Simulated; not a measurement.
This input was run:

```
crystal:
  lattice:
    - [0.0, 2.811113, 0.0]
    - [2.435113, -1.405557, 0.0]
    - [-1.605614, 0.0, -4.520507]
  atoms:
    - { symbol: Ni, position: [0.0, 0.0, 0.0] }
    - { symbol: O, position: [0.262, 0.524, 0.769] }
    - { symbol: O, position: [0.738, 0.476, 0.231] }
  symmetry: { tolerance: 0.0003 }
kpoints:
  mp_grid: { grid: [10, 10, 5], shift: [0, 0, 0] }
  band_path:
    path:
      - [0.0, 0.0, 0.0]
      - [-0.68759746, 0.34379873, 0.0]
      - [-0.31240254, -0.34379873, 0.0]
      - [0.0, -0.5, 0.0]
      - [0.0, 0.0, 0.0]
      - [0.0, -0.5, 0.5]
      - [-0.37614728, -0.31192636, 0.5]
      - [-0.62385272, 0.31192636, 0.5]
      - [0.0, 0.0, 0.5]
      - [0.0, 0.0, 0.0]
      - [-0.5, 0.0, 0.5]
    npoints: 6
magnetization:
  spin_polarized: false
scf:
  occupations: { method: fermi_dirac, width: 0.076 }
  lower_state_search: "off"
  max_iter: 200
hamiltonian:
  pseudopotentials: { kind: paw }
  xc: pbe
basis:
  ecutwfc: 420
  fft_grid_basis: typed
output:
  forces: true
  stress: true
  eigenvalues: true
  bader: true
  populations: true
  elf: true
  write_potential: true
  volumetric_format: npy
  dos:
    e_range: [-12, 8]
    de: 0.05
    projected: { site_lists: { Ni: [Ni], O: [O] } }
checkpoint:
  read: saved_state
```

Predict the main features of the band structure. The path is Γ–C–C2–Y2–Γ–M2–D–D2–A–Γ–L2.

The material is gapped. The gap along this path is 1.10 eV and indirect, from the valence-band top between D2 and A to the conduction-band bottom between Γ and C; the smallest direct gap is 1.35 eV, between D2 and A. Points of the k mesh off the path narrow it to 0.86 eV. The top valence band spans 0.9 eV and the lowest conduction band 0.9 eV. The direct gaps are 1.94 eV at C2, 2.11 eV at M2 and 2.23 eV at A.

The atoms aren't at rest in this cell (largest force 1.7 eV/Å), so the relaxed material can differ. The cell is at −10 GPa in this functional.

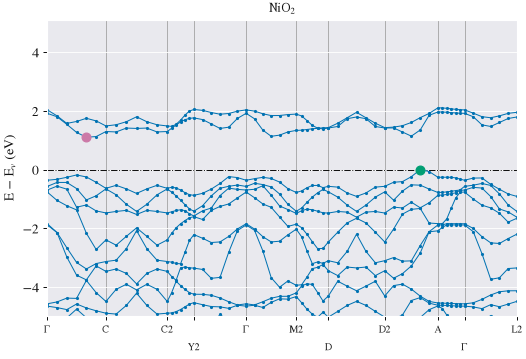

Band structure. Energies are counted from the top of the valence band. The path runs straight from each named point to the next. The path has few k points, so lines between them are rough.

Source: calculation with the program.

Time and hardware: the run behind this (3 atoms in its input) took 24 s of wall time on one thread (processor not recorded). The program was a development build.
